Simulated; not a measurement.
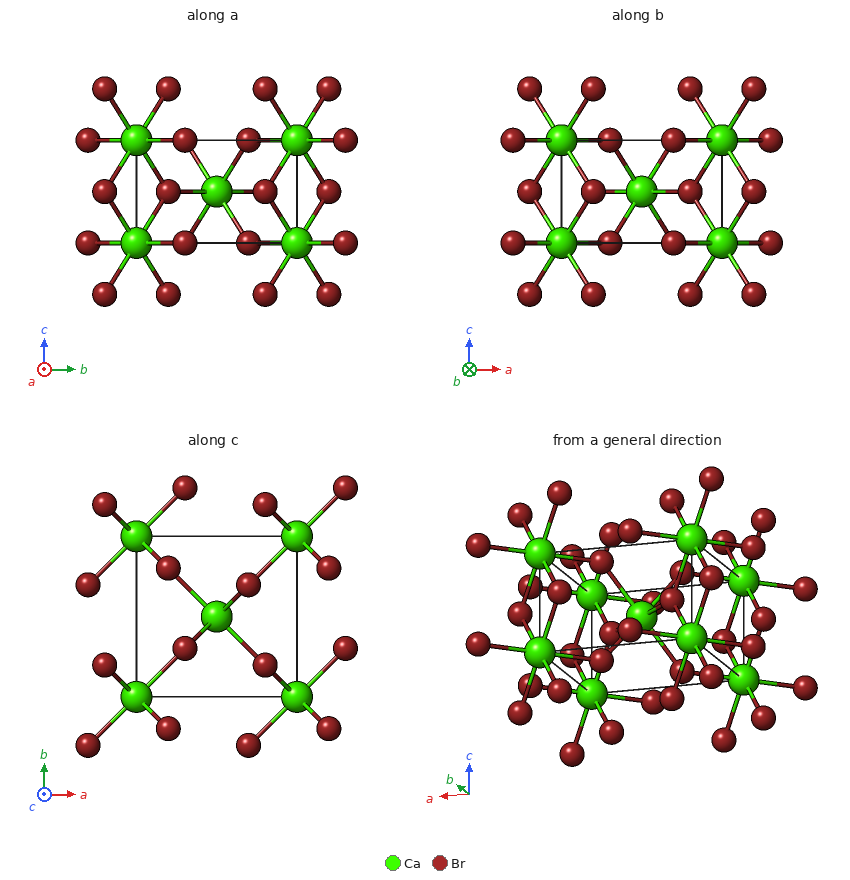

An orthographic ball-and-stick view of the structure, along the a axis, along the b axis, along the c axis and from a general direction. Lines trace the edges of the conventional unit cell. Some neighbours outside the box are added.

Cell: a = 6.81 Å, b = 6.81 Å, c = 4.36 Å, α = 90.00°, β = 90.00°, γ = 90.00°.

The composition is CaBr2.

Question: What is the Hermann-Mauguin symbol of the space group?

Answer: P4_2/mnm (No. 136), with Ca on 2a and Br on 4f.

Question: Which textbook structure type do you recognise?

Answer: Rutile.

Question: What is the coordination of Ca?

Answer: Each Ca has six Br in an octahedral arrangement at about 2.9 Å.

Question: Describe the environment of the Br atoms.

Answer: Each Br has three Ca at about 2.9 Å.

Question: How far does the bonding extend?

Answer: The bonds build a three-dimensional framework.

The cell started as a structure listed in the Materials Project. Earlier steps of the study, as a rule a relaxation of our own, may have changed the cell and positions, so they can lie some per cent off the listed ones. An electronic-structure calculation with the program was run on it.

Cost: the r2SCAN single point behind this (6 atoms in its input) took 6.1 s of wall time on 4 threads of Arm Neoverse V2, with a peak memory of 0.79 GiB. Command: `dft run input.yaml --threads 4 --pin off --max-ram 5529MiB --backend cpu --events-out ev --progress --plain --runs-dir out`. The host was shared, and the program was a development build.
